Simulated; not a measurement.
```
CELL_PARAMETERS angstrom
-7.41947 0.00000 -4.57113
7.41947 0.00000 -4.57113
0.00000 -7.41947 4.57113
ATOMIC_POSITIONS crystal
H 0.30121 0.03650 0.73895
H 0.27418 0.26604 0.47569
H 0.04438 0.29438 0.76997
H 0.27441 0.52441 0.23003
H 0.31337 0.78079 0.00000
H 0.01604 0.52418 0.47569
H 0.04755 0.81226 0.26105
H 0.12440 0.03156 0.00000
H 0.78650 0.55121 0.73895
H 0.79849 0.79035 0.52431
H 0.78570 0.03570 0.31803
H 0.78156 0.37440 0.00000
H 0.46767 0.71767 0.68197
H 0.54035 0.04849 0.52431
H 0.56226 0.29755 0.26105
H 0.53079 0.56337 0.00000
H 0.70151 0.47582 0.74186
H 0.71350 0.70245 0.51471
H 0.37560 0.62560 0.65716
H 0.71844 0.96844 0.34284
H 0.71430 0.28233 0.00000
H 0.45245 0.96350 0.51471
H 0.48396 0.20965 0.25814
H 0.45562 0.47559 0.00000
H 0.22582 0.95151 0.74186
H 0.19879 0.18774 0.48529
H 0.18663 0.43663 0.21742
H 0.22559 0.70562 0.00000
H 0.96921 0.21921 0.78258
H 0.93774 0.44879 0.48529
H 0.95965 0.73396 0.25814
H 0.03233 0.96430 0.00000
H 0.75000 0.00000 0.00000
```

Spin-polarised.

These are results of an electronic-structure code, DFT PBE, scalar-relativistic, plane waves, PAW, not measurements.

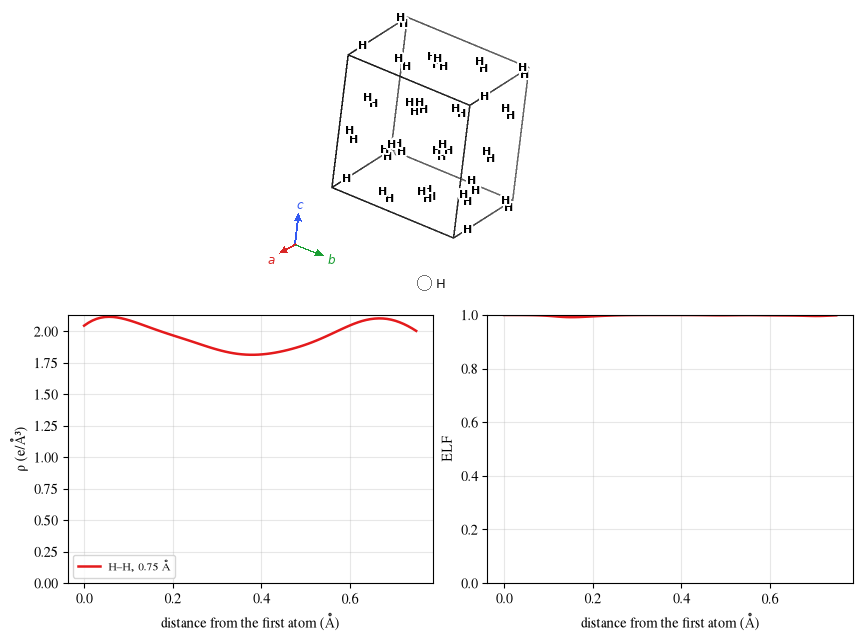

H (cell with a defect). Valence electron density and ELF along straight lines between neighbouring atoms. Thin, pale parts lie inside the atomic spheres. The structure is drawn too.

In a PAW calculation such maps are meaningful between the atoms, not at the nuclei.

Question: What can be read from the curves?

Answer: H–H (0.75 Å): ρ at the midpoint is about 1.8 e/Å³; the ELF peaks at about 1 between the atoms.

Time and hardware: the PBE relaxation behind this (33 atoms in its input) took 42 s (wall time) on 4 threads of Arm Neoverse V2, with a peak memory of 0.83 GiB. The command was `dft run input.yaml --threads 4 --pin off --max-ram 6144MiB --backend cpu --events-out ev --progress --plain --runs-dir out`. The host was shared, so the time is rough. The program was a development build.
